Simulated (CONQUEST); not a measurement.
# SrTl (Pm-3m) in CONQUEST: reference runs

Aim: a first look at SrTl with PBE, on the cell as given and on a disturbed one.

All numbers are computed with CONQUEST 1.3; they aren't measurements. Logs are shortened: lines on timing, memory, paths and dates and some standing lists are left out, and cuts for length are marked.

## (1) The crystal as given

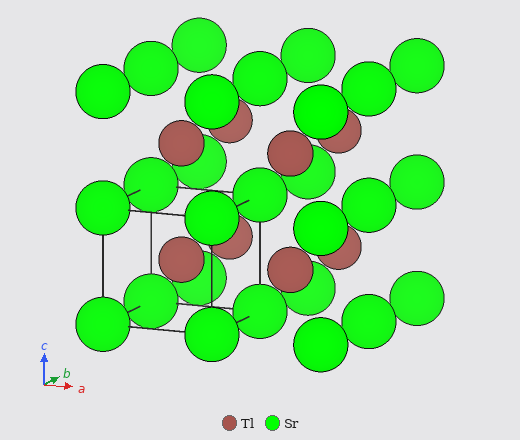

The structure, seen slightly off an axis (thallium brown, strontium green).

## (2) Single point, PBE

Conquest_input

```
IO.Title SrTl
IO.Coordinates coords.dat
IO.FractionalAtomicCoords T
IO.Iprint 2
IO.Iprint_init 1
General.NumberOfSpecies 2
General.PseudopotentialType hamann
AtomMove.TypeOfRun static
AtomMove.FullStress T
Grid.GridCutoff 120
DM.SolutionMethod diagon
Diag.MPMesh T
Diag.GammaCentred T
Diag.MPMeshX 7
Diag.MPMeshY 7
Diag.MPMeshZ 7
Diag.kT 0.00183747
minE.SCTolerance 1e-6
SC.MaxIters 100
IO.AtomChargeOutput T
IO.DumpChargeDensity T
IO.DumpTotPot T
%block ChemicalSpeciesLabel
1 204.380 Tl
2 87.620 Sr
%endblock
```

coords.dat

```
    7.6193757345     0.0000000000     0.0000000000
    0.0000000000     7.6193757345     0.0000000000
    0.0000000000     0.0000000000     7.6193757345
2
  0.5000000000   0.5000000000   0.5000000000 1 T T T
  0.0000000000   0.0000000000   0.0000000000 2 T T T
```

Potentials or basis: PseudoDojo NC PBE, DZP, grid cutoff 120 Ha.

Run with:

```
$ Conquest
```

Standard output:

```text
Simulation cell dimensions:     7.6194 a0 x     7.6194 a0 x     7.6194 a0

      Atomic coordinates (a0)
         Atom         X         Y         Z  Species
            1    3.8097    3.8097    3.8097        1
            2    0.0000    0.0000    0.0000        2

         Monkhorst-Pack mesh:   7 x   7 x   7 gamma-centred
        This calculation includes non-local pseudopotentials,
         with a maximum core radius of     10.09830799

    Job title: SrTl
    Job to be run: static calculation

    Ground state search:
      Support functions represented with PAO basis
      1:1 PAO to SF mapping
      Non-spin-polarised electrons
      Solving for the K matrix using diagonalisation
      Using Fermi-Dirac smearing

    Integration grid size:     40 x   40 x   40

    Integration grid spacing:  0.190 a0 x 0.190 a0 x 0.190 a0

    Number of species:  2
    --------------------------------------------------------
    |   #  mass (au)  Charge (e)  SF Rad (a0)  NSF  Label  |
    --------------------------------------------------------
    |   1    204.380      13.000        8.762   18  Tl     |
    |   2     87.620      10.000       10.477   14  Sr     |
    --------------------------------------------------------
          SCF tolerance:                 0.00000100
          SCF iterations:               100

    The functional used will be GGA PBE96

           radial cut-off to be used is taken to be max PAO cut-off radius for this species:    8.398695

           greatest ang. mom. for making density from PAOs:  2

           radial cut-off to be used is taken to be max PAO cut-off radius for this species:   10.098308

           greatest ang. mom. for making density from PAOs:  2
    Minimum blocs/proc is     1000. Maximum blocs/proc is     1000
    set_atom_dens: In set_atomic_density, electrons :      23.000000000000
 matrix_size & matrix_size_padH =           32          32

    Screened ion int: energy:     -68.975250969729 Ha

    new_SC_potl: Starting.  Tolerance:  0.10000E-05

    PulayMixSC: Starting Pulay mixing, A_up =  0.500 A_dn =  0.500
    PulayMixSC: Spin non-polarised calculation.
          Harris-Foulkes Energy            :       -95.063375967818914 Ha
          GroundState Energy (E-(1/2)TS)   :       -95.063581202881650 Ha
          Free Energy (E-TS)               :       -95.063786437944387 Ha
          DFT Total Energy                 :       -95.048398008186965 Ha
          Total number of electrons        :        22.999999999999943
    PulayMixSC: Pulay iteration     1 residual:              0.24720E-02
          Harris-Foulkes Energy            :       -95.055788097026280 Ha
          GroundState Energy (E-(1/2)TS)   :       -95.056005543989514 Ha
          Free Energy (E-TS)               :       -95.056222990952747 Ha
          DFT Total Energy                 :       -95.055697536213287 Ha
          Total number of electrons        :        23.000038330365115
    PulayMixSC: Pulay iteration     2 residual:              0.48042E-03
          Harris-Foulkes Energy            :       -95.055761034397349 Ha
          GroundState Energy (E-(1/2)TS)   :       -95.055975049703676 Ha
          Free Energy (E-TS)               :       -95.056189065010003 Ha
          DFT Total Energy                 :       -95.055788091298481 Ha
          Total number of electrons        :        23.000054456495537
    PulayMixSC: Pulay iteration     3 residual:              0.18903E-03
          Harris-Foulkes Energy            :       -95.055794114727945 Ha
          GroundState Energy (E-(1/2)TS)   :       -95.056006529221065 Ha
          Free Energy (E-TS)               :       -95.056218943714200 Ha
          DFT Total Energy                 :       -95.055794414652638 Ha
          Total number of electrons        :        23.000066048809447
    PulayMixSC: Pulay iteration     4 residual:              0.40973E-04
          Harris-Foulkes Energy            :       -95.055794891587212 Ha
          GroundState Energy (E-(1/2)TS)   :       -95.056007021838411 Ha
          Free Energy (E-TS)               :       -95.056219152089596 Ha
          DFT Total Energy                 :       -95.055794889609089 Ha
          Total number of electrons        :        23.000068984002368
    PulayMixSC: Pulay iteration     5 residual:              0.19547E-05
          Harris-Foulkes Energy            :       -95.055795406818163 Ha
          GroundState Energy (E-(1/2)TS)   :       -95.056007527591674 Ha
          Free Energy (E-TS)               :       -95.056219648365186 Ha
          DFT Total Energy                 :       -95.055795406387631 Ha
          Total number of electrons        :        23.000066675509377
    PulayMixSC: Pulay iteration     6 residual:              0.41489E-06
    PulayMixSC: Reached SCF tolerance of  0.41489E-06 after      6 iterations
      | Number of electrons      =        23.000067
      |* band energy as 2Tr[K.H] =       -15.597800950347649 Ha
      |  screened ion-ion energy =       -68.975250969728691 Ha
      |  Ha correction           =         0.521812732920022 Ha
      |  XC correction           =       -11.004559607813022 Ha
      | GS Energy as E-(1/2)TS   =       -95.056007527591674 Ha
      | Free Energy as E-TS      =       -95.056219648365186 Ha
      |* Harris-Foulkes energy   =       -95.055795406818163 Ha
      |* DFT total energy        =       -95.055795406387631 Ha
      |  estimated accuracy      =        -0.000000000430532 Ha

    force: Forces on atoms (Ha/a0)
    force:  Atom   X              Y              Z
    force:     1  -0.0000000000  -0.0000000000   0.0000000000
    force:     2   0.0000000000   0.0000000000  -0.0000000000

    force: Maximum force :        0.00000000(Ha/a0) on atom         2 in z direction
    force: Force Residual:        0.00000000 Ha/a0
    force: Total stress:         -1.74622929     0.00000000     0.00000000 GPa
                             0.00000000    -1.74622929     0.00000000
                             0.00000000     0.00000000    -1.74622929
    force: Average pressure:      1.74622929 GPa

    force: Finished force
    get_E_and_F: Change in energy during last step of electronic optimisation: -0.51523E-06

    BIBLIOGRAPHY: Please consider citing the following references in the conquest.bib file

    CONQUEST:         Bowler2002pt, Miyazaki2004, Nakata2020
    Basis:            Bowler2019
    DM:               Bowler:2006xr
    Pseudopotentials: Hamann2013, Bowler2019
    XC functional:    Perdew1996
```

It took 75 s on 1 thread of Intel Xeon Platinum 8259CL at 2.50GHz (Skylake/Cascade Lake), shared host; peak memory 0.67 GiB.

What came out:

- Free energy: -2586.6115 eV
- Pressure: 1.7 GPa
- Band gap on the k mesh: none (metal or under the smearing width)
- Mulliken charges: Tl -0.67; Sr +0.67 e

Levels at points of the mesh, in eV from the Fermi level:
```
           k point  band 8  band 9  band 10  band 11  band 12  band 13  band 14  band 15  band 16  band 17
(0.00, 0.00, 0.00)  -11.38  -11.38    -7.83     1.25     1.25     3.12     3.12     3.12     5.08     5.11
```

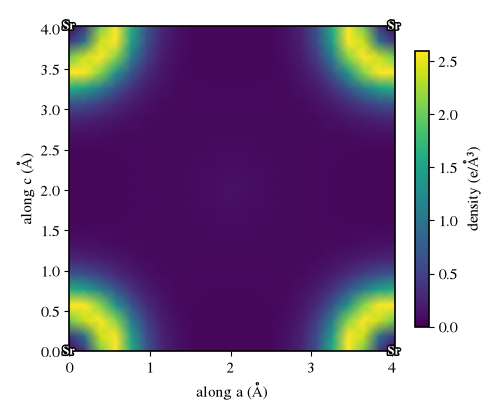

Electron density as the program wrote it (valence pseudo-density) in the ac plane at y = 0.000 (fractional), which holds Sr.

Caveat: Mulliken charges move with the basis; the basis of atomic orbitals isn't converged, which shifts pressures, moduli and gaps. Spin-orbit coupling is left out, which matters for the levels of Tl.

## (3) Single point, PBE (atoms moved at random, drawn with an rms of 0.05 Å)

Edit Conquest_input of step 2 so:

```diff
@@ -20,4 +20,2 @@
 IO.AtomChargeOutput T
-IO.DumpChargeDensity T
-IO.DumpTotPot T
 %block ChemicalSpeciesLabel
```

coords.dat

```
    7.6193757345     0.0000000000     0.0000000000
    0.0000000000     7.6193757345     0.0000000000
    0.0000000000     0.0000000000     7.6193757345
2
  0.5052950000   0.4998050000   0.4895000000 1 T T T
  0.9883440000   0.9959330000   0.9957400000 2 T T T
```

Potentials or basis: PseudoDojo NC PBE, DZP, grid cutoff 120 Ha.

Run with:

```
$ Conquest
```

Standard output:

```text
Simulation cell dimensions:     7.6194 a0 x     7.6194 a0 x     7.6194 a0

      Atomic coordinates (a0)
         Atom         X         Y         Z  Species
            1    3.8500    3.8082    3.7297        1
            2    7.5306    7.5884    7.5869        2

         Monkhorst-Pack mesh:   7 x   7 x   7 gamma-centred
        This calculation includes non-local pseudopotentials,
         with a maximum core radius of     10.09830799

    Job title: SrTl
    Job to be run: static calculation

    Ground state search:
      Support functions represented with PAO basis
      1:1 PAO to SF mapping
      Non-spin-polarised electrons
      Solving for the K matrix using diagonalisation
      Using Fermi-Dirac smearing

    Integration grid size:     40 x   40 x   40

    Integration grid spacing:  0.190 a0 x 0.190 a0 x 0.190 a0

    Number of species:  2
    --------------------------------------------------------
    |   #  mass (au)  Charge (e)  SF Rad (a0)  NSF  Label  |
    --------------------------------------------------------
    |   1    204.380      13.000        8.762   18  Tl     |
    |   2     87.620      10.000       10.477   14  Sr     |
    --------------------------------------------------------
          SCF tolerance:                 0.00000100
          SCF iterations:               100

    The functional used will be GGA PBE96

[... 33 lines left out ...]
          Total number of electrons        :        23.000058913990078
[... 4 lines left out ...]
          DFT Total Energy                 :       -95.055590118705481 Ha
          Total number of electrons        :        23.000072391326356
    PulayMixSC: Pulay iteration     4 residual:              0.40934E-04
          Harris-Foulkes Energy            :       -95.055591292762983 Ha
          GroundState Energy (E-(1/2)TS)   :       -95.055801578976414 Ha
          Free Energy (E-TS)               :       -95.056011865189859 Ha
          DFT Total Energy                 :       -95.055591290743948 Ha
          Total number of electrons        :        23.000074410779167
    PulayMixSC: Pulay iteration     5 residual:              0.19597E-05
          Harris-Foulkes Energy            :       -95.055591155637643 Ha
          GroundState Energy (E-(1/2)TS)   :       -95.055801435010977 Ha
          Free Energy (E-TS)               :       -95.056011714384312 Ha
          DFT Total Energy                 :       -95.055591155327363 Ha
          Total number of electrons        :        23.000075299213204
    PulayMixSC: Pulay iteration     6 residual:              0.32983E-06
    PulayMixSC: Reached SCF tolerance of  0.32983E-06 after      6 iterations
      | Number of electrons      =        23.000075
      |* band energy as 2Tr[K.H] =       -15.598655433457198 Ha
      |  screened ion-ion energy =       -68.973399481871510 Ha
      |  Ha correction           =         0.520920561617454 Ha
      |  XC correction           =       -11.004459645876102 Ha
      | GS Energy as E-(1/2)TS   =       -95.055801435010977 Ha
      | Free Energy as E-TS      =       -95.056011714384312 Ha
      |* Harris-Foulkes energy   =       -95.055591155637643 Ha
      |* DFT total energy        =       -95.055591155327363 Ha
      |  estimated accuracy      =        -0.000000000310280 Ha

    force: Forces on atoms (Ha/a0)
    force:  Atom   X              Y              Z
    force:     1  -0.0025614569  -0.0006633531   0.0009543578
    force:     2   0.0028146773   0.0007604692  -0.0009073754

    force: Maximum force :        0.00281468(Ha/a0) on atom         2 in x direction
    force: Force Residual:        0.00293564 Ha/a0
    force: Total stress:         -1.78842774    -0.01374017     0.03672238 GPa
                            -0.01374017    -1.78755671     0.02134403
                             0.03672238     0.02134403    -1.84913620
    force: Average pressure:      1.80837355 GPa

    force: Finished force
    get_E_and_F: Change in energy during last step of electronic optimisation:  0.13713E-06

    BIBLIOGRAPHY: Please consider citing the following references in the conquest.bib file

    CONQUEST:         Bowler2002pt, Miyazaki2004, Nakata2020
    Basis:            Bowler2019
    DM:               Bowler:2006xr
    Pseudopotentials: Hamann2013, Bowler2019
    XC functional:    Perdew1996
```

It took 73 s on 1 thread of Intel Xeon Platinum 8259CL at 2.50GHz (Skylake/Cascade Lake), shared host; peak memory 0.67 GiB.

Results:

* Free energy: -2586.6058 eV
* Pressure: 1.8 GPa
* Largest force: 0.157 eV/Å
* Band gap on the k mesh: none (metal or under the smearing width)
* Mulliken charges: Tl -0.67; Sr +0.67 e

Forces on the atoms (eV/Å):
```
Tl  -0.132 -0.034  0.049
Sr   0.145  0.039 -0.047
```

Caveat: Mulliken charges move with the basis; the basis of atomic orbitals isn't converged, which shifts pressures, moduli and gaps.
